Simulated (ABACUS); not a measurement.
# Run report: Cr, geometry relaxation (part 3 of 3)

Cr (Im-3m, 1 atom in the cell); Kohn-Sham DFT of a periodic cell, LDA, PseudoDojo NC SR 0.4.1 LDA standard, spin-polarised (ABACUS 3.10.1); cutoff 1360.57 eV, 11×11×11 k-mesh, fermi-dirac of 0.05 eV, collinear spins. The structure derives from a Materials Project entry.

Geometry of the input (Å; fractional positions):
```
-1.4844  1.4844  1.4844
1.4844  -1.4844  1.4844
1.4844  1.4844  -1.4844
Cr 0.0000  0.0000  0.0000
```

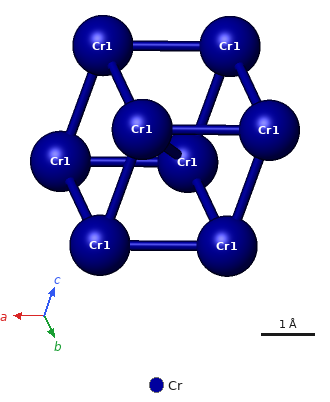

Figure 1. The geometry at step 2 of the log (ball-and-stick view of the cell of the calculation, seen at an oblique angle; atoms are numbered from 1 in the order of the input).

## Log, continued
```
----------------------------------------------------------
     Energy           Rydberg                 eV
----------------------------------------------------------
 E_KohnSham     -177.8634416879      -2419.9562728467
 E_Harris       -177.8635074233      -2419.9571672224
 E_Fermi        1.5194860955         20.6736689299
----------------------------------------------------------

 LCAO ALGORITHM --------------- ION=   1  ELEC=  11--------------------------------
          total magnetism (Bohr mag/cell) = 6.18017e-05
       absolute magnetism (Bohr mag/cell) = 6.29448e-05
                        nelec for spin up = 7.00003
                      nelec for spin down = 6.99997

 Density error is 3.87317397542e-06
----------------------------------------------------------
     Energy           Rydberg                 eV
----------------------------------------------------------
 E_KohnSham     -177.8634416915      -2419.9562728952
 E_Harris       -177.8634295900      -2419.9561082453
 E_Fermi        1.5194841849         20.6736429351
----------------------------------------------------------

 LCAO ALGORITHM --------------- ION=   1  ELEC=  12--------------------------------
          total magnetism (Bohr mag/cell) = -2.43199e-07
       absolute magnetism (Bohr mag/cell) = 3.15026e-07
                        nelec for spin up = 7
                      nelec for spin down = 7

 Density error is 2.61332074683e-07
----------------------------------------------------------
     Energy           Rydberg                 eV
----------------------------------------------------------
 E_KohnSham     -177.8634416916      -2419.9562728963
 E_Harris       -177.8634412392      -2419.9562667415
 E_Fermi        1.5194844466         20.6736464963
----------------------------------------------------------

 LCAO ALGORITHM --------------- ION=   1  ELEC=  13--------------------------------
          total magnetism (Bohr mag/cell) = 1.19025e-07
       absolute magnetism (Bohr mag/cell) = 1.67551e-07
                        nelec for spin up = 7
                      nelec for spin down = 7

 Density error is 1.51216821472e-07
----------------------------------------------------------
     Energy           Rydberg                 eV
----------------------------------------------------------
 E_KohnSham     -177.8634416917      -2419.9562728976
 E_Harris       -177.8634415528      -2419.9562710075
 E_Fermi        1.5194844663         20.6736467646
----------------------------------------------------------

 LCAO ALGORITHM --------------- ION=   1  ELEC=  14--------------------------------
          total magnetism (Bohr mag/cell) = -6.4912e-08
       absolute magnetism (Bohr mag/cell) = 1.01583e-07
                        nelec for spin up = 7
                      nelec for spin down = 7

 Density error is 5.98707295703e-08
----------------------------------------------------------
     Energy           Rydberg                 eV
----------------------------------------------------------
 E_KohnSham     -177.8634416917      -2419.9562728973
 E_KS(sigma->0) -177.8631199529      -2419.9518954174
 E_Harris       -177.8634415856      -2419.9562714539
 E_band         -9.2129071188        -125.3480319607
 E_one_elec     -50.7032122335       -689.8525932796
 E_Hartree      34.1356753692        464.4396900997
 E_xc           -26.1348377008       -355.5827090363
 E_Ewald        -135.1604236491      -1838.9519057213
 E_entropy(-TS) -0.0006434774        -0.0087549598
 E_descf        0.0000000000         0.0000000000
 E_exx          0.0000000000         0.0000000000
 E_Fermi        1.5194844758         20.6736468941
----------------------------------------------------------

 charge density convergence is achieved
 final etot is -2419.9562729 eV
 EFERMI = 20.673646894 eV

 STATE ENERGY(eV) AND OCCUPATIONS    NSPIN == 2
SPIN UP :
 1/56 kpoint (Cartesian) = 0.0000 0.0000 0.0000 (316 pws)
       1       -50.6710    0.000751315
       2       -21.6624    0.000751315
       3       -21.6624    0.000751315
       4       -21.6624    0.000751315
       5        12.6427    0.000751315
       6        19.7024    0.000751315
       7        19.7024    0.000751315
       8        19.7024    0.000751315
       9        21.9027    1.58579e-14
      10        21.9027    1.58579e-14
      11        43.8087        0.00000
      12        43.8087        0.00000
      13        43.8087        0.00000

 2/56 kpoint (Cartesian) = 0.032553 -0.032553 0.0000 (313 pws)
       1       -50.6497     0.00901578
       2       -21.7566     0.00901578
       3       -21.6910     0.00901578
       4       -21.6631     0.00901578
       5        13.0228     0.00901578
       6        19.5488     0.00901578
       7        19.6694     0.00901578
       8        19.9703     0.00901577
       9        21.7356    5.38187e-12
      10        21.9066    1.76119e-13
      11        43.1282        0.00000
      12        43.7773        0.00000
      13        44.1139        0.00000

 3/56 kpoint (Cartesian) = 0.065106 -0.065106 0.0000 (314 pws)
       1       -50.5922     0.00901578
       2       -22.0059     0.00901578
       3       -21.7674     0.00901578
       4       -21.6650     0.00901578
       5        14.0557     0.00901578
       6        19.1546     0.00901578
       7        19.4939     0.00901578
       8        20.7283     0.00226493
       9        21.5165    4.30972e-10
      10        21.9413    8.80082e-14
      11        40.7845        0.00000
      12        42.9129        0.00000
      13        44.8868        0.00000

 4/56 kpoint (Cartesian) = 0.097659 -0.097659 0.0000 (313 pws)
       1       -50.5161     0.00901578
       2       -22.3250     0.00901578
       3       -21.8663     0.00901578
       4       -21.6677     0.00901578
       5        15.3082     0.00901578
       6        18.6730     0.00901578
       7        19.3995     0.00901578
       8        21.5868    1.05557e-10
       9        21.8248    9.04020e-13
      10        22.0313    1.45391e-14
      11        37.5097        0.00000
      12        41.0364        0.00000
      13        45.8306        0.00000

 5/56 kpoint (Cartesian) = 0.13021 -0.13021 0.0000 (313 pws)
       1       -50.4453     0.00901578
       2       -22.6115     0.00901578
       3       -21.9561     0.00901578
       4       -21.6703     0.00901578
       5        15.9256     0.00901578
       6        18.2605     0.00901578
       7        20.2696     0.00901299
       8        21.8198    9.99058e-13
       9        22.1580    1.15437e-15
      10        22.9741    9.40365e-23
      11        34.1751        0.00000
      12        39.3622        0.00000
      13        44.3873        0.00000

 6/56 kpoint (Cartesian) = 0.16276 -0.16276 0.0000 (315 pws)
       1       -50.4029     0.00901578
       2       -22.7790     0.00901578
       3       -22.0091     0.00901578
       4       -21.6719     0.00901578
       5        15.9319     0.00901578
       6        18.0278     0.00901578
       7        21.6552    2.68731e-11
       8        21.9953    2.98818e-14
       9        22.2560    1.62513e-16
      10        23.7483    1.77446e-29
      11        31.7422        0.00000
      12        38.4318        0.00000
      13        42.9294        0.00000

[... levels at 106 further k points ...]

-------------------------------------------------
 Total Magnetism (uB)
-------------------------------------------------
                        Cr1        -0.0000000649
-------------------------------------------------

 correction force for each atom along direction 1 is 3.35025e-14
 correction force for each atom along direction 2 is 1.12071e-13
 correction force for each atom along direction 3 is -2.05101e-14
------------------------------------------------------------------------------------------
 TOTAL-FORCE (eV/Angstrom)
------------------------------------------------------------------------------------------
                       Cr1         0.0000000000         0.0000000000         0.0000000000
------------------------------------------------------------------------------------------

----------------------------------------------------------------
 TOTAL-STRESS (KBAR)
----------------------------------------------------------------
        -0.0443999340        -0.0000000000         0.0000000000
        -0.0000000000        -0.0443999340        -0.0000000000
         0.0000000000         0.0000000000        -0.0443999340
----------------------------------------------------------------
 TOTAL-PRESSURE: -0.044400 KBAR

 --------------------------------------------
 !FINAL_ETOT_IS -2419.9562728973155572 eV
 --------------------------------------------
```

## File opt.log
```
      Step          Energy          fmax
BFGS:    0    -2419.653545        3.058835
BFGS:    1    -2419.928933        1.027716
BFGS:    2    -2419.954402        0.292232
BFGS:    3    -2419.956255        0.018069
BFGS:    4    -2419.956273        0.000302
```

## File mulliken.txt
```
 0
CALCULATE THE MULLIkEN ANALYSIS FOR EACH ATOM
 Total charge of spin 1:	7
 Total charge of spin 2:	7
 Total charge:	14
Decomposed Mulliken populations
0                             Zeta of Cr              Spin 1              Spin 2                 Sum                Diff
s                                      0              0.9912              0.9912              1.9825              0.0000
s                                      1              0.2851              0.2851              0.5703              0.0000
s                                      2             -0.0097             -0.0097             -0.0195             -0.0000
SUM OVER M+Zeta                                       1.2667              1.2667              2.5333              0.0000

pz                                     0              0.9923              0.9923              1.9846              0.0000
px                                     0              0.9918              0.9918              1.9837              0.0000
py                                     0              0.9927              0.9927              1.9854              0.0000
SUM OVER M                                            2.9768              2.9768              5.9536              0.0000
pz                                     1              0.0520              0.0520              0.1041             -0.0000
px                                     1              0.1367              0.1367              0.2733             -0.0000
py                                     1              0.0730              0.0730              0.1460             -0.0000
SUM OVER M                                            0.2617              0.2617              0.5234             -0.0000
SUM OVER M+Zeta                                       3.2385              3.2385              6.4770             -0.0000

dz^2                                   0              0.4229              0.4229              0.8459             -0.0000
dxz                                    0              0.5691              0.5691              1.1381             -0.0000
dyz                                    0              0.5240              0.5240              1.0480             -0.0000
dx^2-y^2                               0              0.3726              0.3726              0.7453             -0.0000
dxy                                    0              0.5310              0.5310              1.0621             -0.0000
SUM OVER M                                            2.4197              2.4197              4.8393             -0.0000
dz^2                                   1              0.0029              0.0029              0.0058              0.0000
dxz                                    1              0.0049              0.0049              0.0099              0.0000
dyz                                    1              0.0028              0.0028              0.0056              0.0000
dx^2-y^2                               1              0.0047              0.0047              0.0094              0.0000
dxy                                    1              0.0095              0.0095              0.0190              0.0000
SUM OVER M                                            0.0249              0.0249              0.0498              0.0000
SUM OVER M+Zeta                                       2.4446              2.4446              4.8891             -0.0000

fz^3                                   0              0.0067              0.0067              0.0135             -0.0000
fxz^2                                  0              0.0113              0.0113              0.0226              0.0000
fyz^2                                  0              0.0060              0.0060              0.0120             -0.0000
fzx^2-zy^2                             0              0.0051              0.0051              0.0102              0.0000
fxyz                                   0              0.0053              0.0053              0.0106             -0.0000
fx^3-3*xy^2                            0              0.0096              0.0096              0.0192             -0.0000
f3yx^2-y^3                             0              0.0062              0.0062              0.0124             -0.0000
SUM OVER M                                            0.0503              0.0503              0.1005             -0.0000
SUM OVER M+Zeta                                       0.0503              0.0503              0.1005             -0.0000

SUM OVER M+Zeta+L                                     7.0000              7.0000             14.0000             -0.0000

Total Charge on atom:                 Cr             14.0000
Total Magnetism on atom:              Cr             -0.0000
```

## Trajectory as extended XYZ (Å, eV, eV/Å), 5 frames, from step=0 to step=4
```
1
Lattice="-1.4845 1.4845 1.4845 1.4845 -1.4845 1.4845 1.4845 1.4845 -1.4845" Properties=species:S:1:pos:R:3:forces:R:3 step=0 energy=-2419.65355 pressure_GPa=-37.46
Cr    0.0000    0.0000    0.0000    0.0000   0.0000   0.0000
1
Lattice="-1.4210 1.4210 1.4210 1.4210 -1.4210 1.4210 1.4210 1.4210 -1.4210" Properties=species:S:1:pos:R:3:forces:R:3 step=1 energy=-2419.92893 pressure_GPa=-14.35
Cr    0.0000    0.0000    0.0000    0.0000   0.0000   0.0000
1
Lattice="-1.3899 1.3899 1.3899 1.3899 -1.3899 1.3899 1.3899 1.3899 -1.3899" Properties=species:S:1:pos:R:3:forces:R:3 step=2 energy=-2419.95440 pressure_GPa=4.36
Cr    0.0000    0.0000    0.0000    0.0000   0.0000   0.0000
1
Lattice="-1.3967 1.3967 1.3967 1.3967 -1.3967 1.3967 1.3967 1.3967 -1.3967" Properties=species:S:1:pos:R:3:forces:R:3 step=3 energy=-2419.95626 pressure_GPa=-0.27
Cr    0.0000    0.0000    0.0000    0.0000   0.0000   0.0000
1
Lattice="-1.3963 1.3963 1.3963 1.3963 -1.3963 1.3963 1.3963 1.3963 -1.3963" Properties=species:S:1:pos:R:3:forces:R:3 step=4 energy=-2419.95627 pressure_GPa=-0.00
Cr    0.0000    0.0000    0.0000    0.0000   0.0000   0.0000
```
